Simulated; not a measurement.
System: MoSeS.

Input

```
crystal:
  lattice:
    - [3.2414950713, 0.0, 0.0]
    - [-1.6207475356, 2.807217078, 0.0]
    - [0.0, 0.0, 12.8718616285]
  atoms:
    - { symbol: Mo, position: [0.0, 0.0, 0.262518804] }
    - { symbol: Mo, position: [0.0, 0.0, 0.737481196] }
    - { symbol: Se, position: [0.6666666667, 0.3333333333, 0.8687439468] }
    - { symbol: Se, position: [0.3333333333, 0.6666666667, 0.1312560532] }
    - { symbol: S, position: [0.3333333333, 0.6666666667, 0.3806469939] }
    - { symbol: S, position: [0.6666666667, 0.3333333333, 0.6193530061] }
kpoints:
  mp_grid: { grid: [6, 6, 2] }
  band_path:
    path:
      - [0.0, 0.0, 0.0]
      - [0.5, 0.0, 0.0]
      - [0.3333333333, 0.3333333333, 0.0]
      - [0.0, 0.0, 0.5]
      - [0.5, 0.0, 0.5]
      - [0.3333333333, 0.3333333333, 0.5]
      - [0.184896, 0.184896, 0.0]
    npoints: 1
hamiltonian:
  xc: hse06
scf:
  occupations: { method: fixed }
  n_extra_bands: 5
output:
  forces: true
  stress: true
  eigenvalues: true
  write_density: true
  write_potential: true
  elf: true
  volumetric_format: npy
```

Launched as:

```sh
dft run input.yaml --threads 4 --pin off --max-ram 5529MiB --backend cpu --events-out ev --progress --plain --runs-dir out
```

Below, planes, directions and counts refer to the conventional cell (a = 3.24 Å, b = 3.24 Å, c = 12.87 Å, α = 90.00°, β = 90.00°, γ = 120.00°).

Space group P-3m1; a structure from a database of computed crystals, not necessarily the ambient phase; started from the database structure prototype, which need not be the ambient phase; not relaxed (largest force 0.4 eV/Å); computed pressure about −2 GPa in this cell; computed without spin polarisation.

These are results of an electronic-structure code, DFT, HSE06, plane waves, PAW, not measurements.

### Predict the valence pseudo-density and electron localisation function between the atoms.

Mo–S (2.41 Å): the density is about 0.61 e/Å³ at the midpoint; the ELF peaks at about 0.85 in the valence shell of S, 0.8 Å from its nucleus, and is about 0.50 at the midpoint.
Mo–Se (2.52 Å): ρ at the midpoint is about 0.55 e/Å³; the ELF is about 0.50 at the midpoint.

### Does the calculation make it a metal, or give it a gap?

It is gapped, with a Kohn–Sham gap of 1.3 eV on the k-point mesh, an upper bound to the gap of this method.

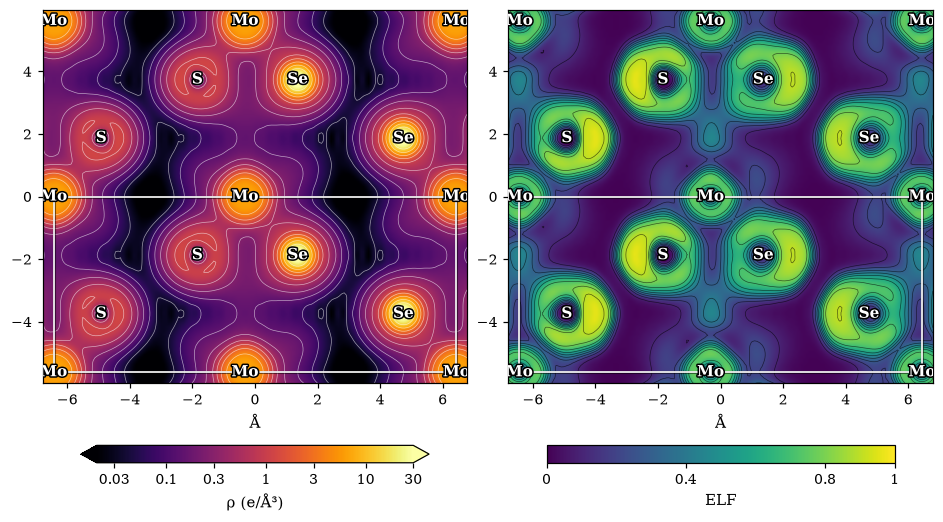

Computed valence pseudo-density and electron localisation function on the (110) plane of the conventional cell, in this order. 

In a PAW calculation such maps are meaningful between the atoms, not at the nuclei.

The HSE06 single point behind this (6 atoms in its input) took 51 s on 4 threads of Intel Xeon 6975P-C (Granite Rapids), with a peak memory of 2.4 GiB. The host was shared, and the program was a development build.
